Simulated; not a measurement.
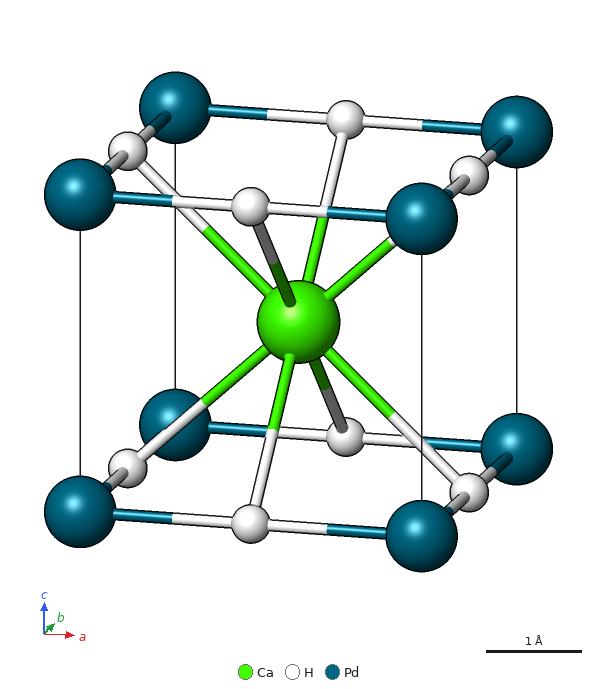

This is a symmetric starting cell of CaH₂Pd. The picture is a ball-and-stick view of the cell of the calculation, seen slightly off an axis.

Method: DFT PBE, scalar-relativistic, plane waves, PAW. (plane-wave cutoff 420 eV; k-point mesh 12 × 12 × 12; occupations gaussian; smearing width 0.1 eV; no spin polarisation)

Now this is done to it. The cell is strained by +8.9 % along c and −0.1 % across it (volume +8.6 %), the atoms keeping their fractional coordinates. No relaxation follows. The starting cell wasn't computed here and needn't be at equilibrium, so pressure and forces aren't due to the change alone.

Input
```yaml
crystal:
  lattice:
    - [3.7254244337, 0.0, 0.0]
    - [0.0, 3.7254244337, 0.0]
    - [0.0, 0.0, 3.7582677588]
  atoms:
    - { symbol: Ca, position: [0.5, 0.5, 0.5] }
    - { symbol: H, position: [0.5, 0.0, 0.0] }
    - { symbol: H, position: [0.0, 0.5, 0.0] }
    - { symbol: Pd, position: [0.0, 0.0, 0.0] }
basis:
  ecutwfc: 420
kpoints:
  mp_grid: { grid: [12, 12, 12] }
hamiltonian:
  xc: pbe
scf:
  occupations: { method: gaussian, width: 0.1 }
output:
  forces: true
  stress: true
  eigenvalues: true
```

Run as
```bash
dft run input.yaml --threads 1 --pin off --max-ram 1331MiB --backend cpu --events-out ev --progress --plain --runs-dir out
```

Q: What does the calculation give for the changed structure?

A: Some distances before and after: Ca–H 2.541 → 2.646 Å. The space group stays P4/mmm (No. 123). The pressure is −3.1 GPa (not all of it need come from the change, since the unchanged cell can be under pressure at this level too). The principal stresses (compression positive) are −4.4 GPa along c and −2.4 GPa across it. All forces vanish by symmetry.

Drawn alike, the variant:

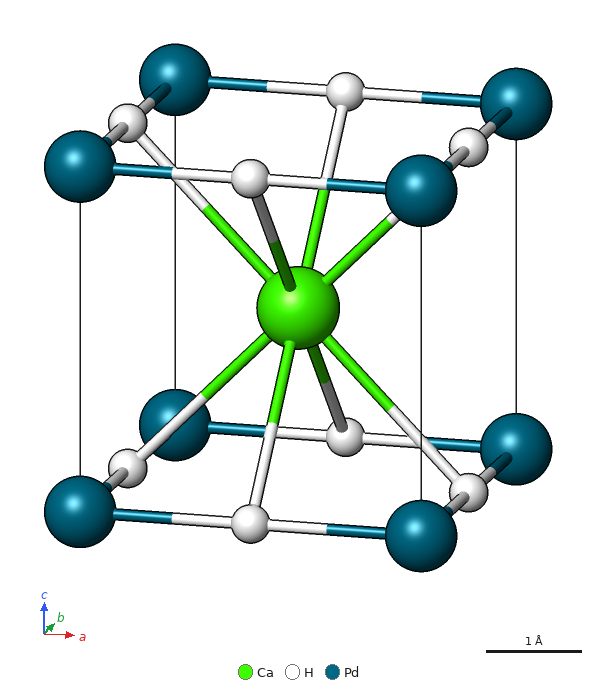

Cost: the PBE single point behind this (4 atoms in its input) took 17 s on one thread (processor not recorded). The program was a development build.
